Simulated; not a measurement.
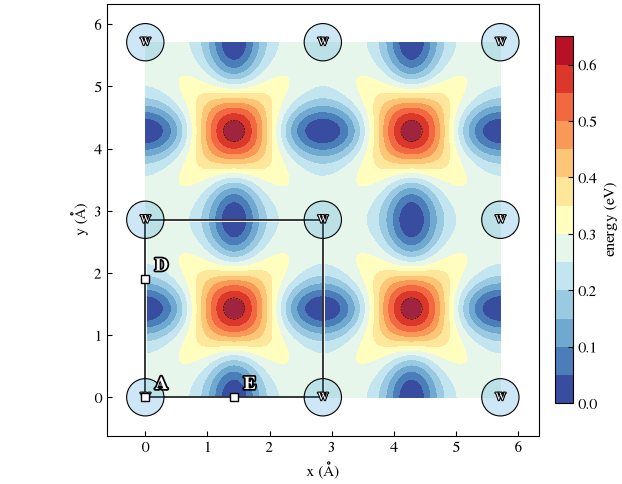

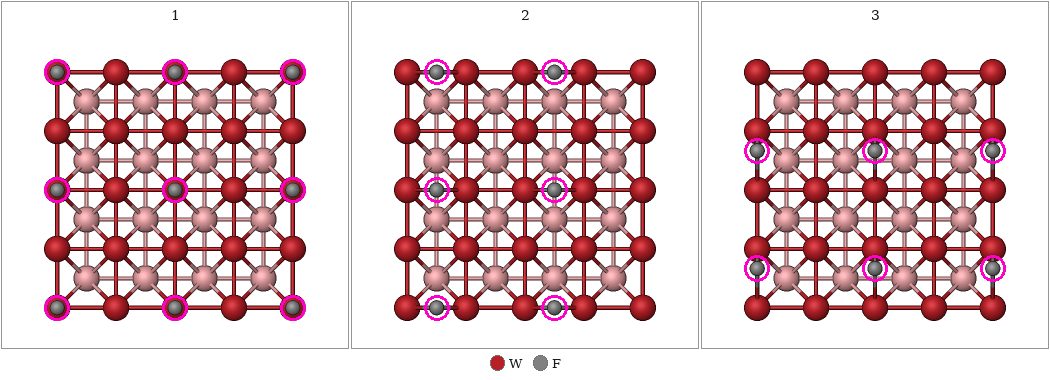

F on a W(100) slab cut from the Fm-3m phase, its upper half relaxed before the scan (12 atoms of substrate and one adsorbate in a 2 × 2 cell). 
- F is moved over the surface cell; relaxed at each place: the height of the adsorbate's atoms; substrate rigid; the origin of the map has the adsorbate above W9.
- Places are given modulo a cell vector. The map is drawn in real space over the plane of the surface.
- Grid: 6 × 6 points; 10 points were computed and 26 follow by symmetry.
- Places are given in fractions of the 1 × 1 surface cell.
- All energies are given in eV relative to the lowest grid point.
- The runs have no spin polarisation; a magnetic state may lie lower.
- Level of theory: DFT PBE, scalar-relativistic, plane waves, PAW. Settings: cutoff 420 eV, k-mesh 5×5×1, gaussian smearing 0.1 eV, no spin polarisation.

The picture shows filled contours, labelled circles for the atoms of the top layer and small ones for the second layer, the outline of one cell of the 2 × 2 shown, lettered points. Between grid points the surface is interpolated. The numbered pictures are the structures at these points, in random order. Rings mark the moved atoms.

**Which structure belongs to which point?**

A is structure 1: the top site over a surface W atom, (0/6, 0/6) of the cell vectors, 0.264 eV; D is structure 3: (0/6, 4/6) of the cell vectors [nearest 1 W at 1.97 Å], 0.178 eV; E is structure 2: a bridge site between two W atoms, (3/6, 0/6) of the cell vectors, 0.000 eV.

PAW datasets: the set soft_1.

Timing: a run of the calculation behind this (13 atoms in its input) took 14 min (wall time) on 4 threads of Intel Xeon at 2.5 GHz (Skylake/Cascade Lake). Command: `dft run input.yaml --threads 4 --pin off --max-ram 12288MiB --backend cpu --events-out ev --progress --plain --runs-dir out`. The host was shared, so the time is rough. The program was a development build.
